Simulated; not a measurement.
```
Sn O
1.0
     5.14830    0.00000    0.00000
     0.00000    5.14830    0.00000
     0.00000    0.00000    5.14830
Sn O
4 8
Direct
  0.00000 0.00000 0.00000
  0.50000 0.50000 0.00000
  0.50000 0.00000 0.50000
  0.00000 0.50000 0.50000
  0.75000 0.25000 0.25000
  0.25000 0.75000 0.25000
  0.25000 0.25000 0.75000
  0.75000 0.75000 0.75000
  0.25000 0.25000 0.25000
  0.75000 0.75000 0.25000
  0.75000 0.25000 0.75000
  0.25000 0.75000 0.75000
```

Space group Fm-3m; a cell that goes back to a database of computed crystals (as listed there, or changed since), not necessarily the ambient phase; computed pressure about −12 GPa in this cell.

The calculation used Kohn-Sham DFT of a periodic cell, HSE06, built-in PAW.

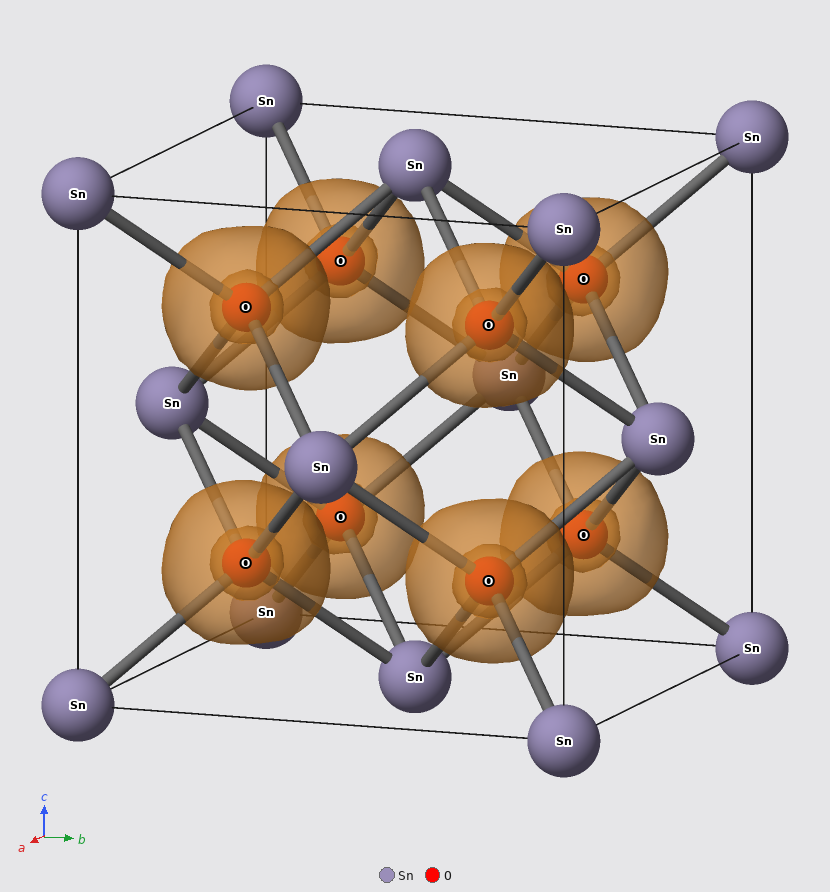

SnO$_{2}$. Isosurface of the electron localisation function at 0.7 (orange), seen slightly off an axis. Core shells and regions of very low density are left out. Sticks mark near contacts.

In a PAW calculation such maps are meaningful between the atoms, not at the nuclei.

Question: What do the ELF domains correspond to?

Answer: The surface consists of eight regions wrapped around O (the valence shell of each), counted in one cell of 12 atoms. Regions shared between cells count once. Along the contacts the grid gives the following. Sn–O (2.23 Å): the ELF peaks at about 0.85 in the valence shell of O, 0.6 Å from its nucleus, and is about 0.25 at the midpoint; no shared electron pair shows on this line.

Timing: a run of the HSE06 band structure behind this (3 atoms in its input) took 2 min on 2 threads of Arm Neoverse V1, with a peak memory of 0.73 GiB. The command was `dft run input.yaml --threads 2 --pin off --max-ram 5632MiB --backend cpu --events-out ev --progress --plain --runs-dir out`. The host was shared, and the program was a development build.
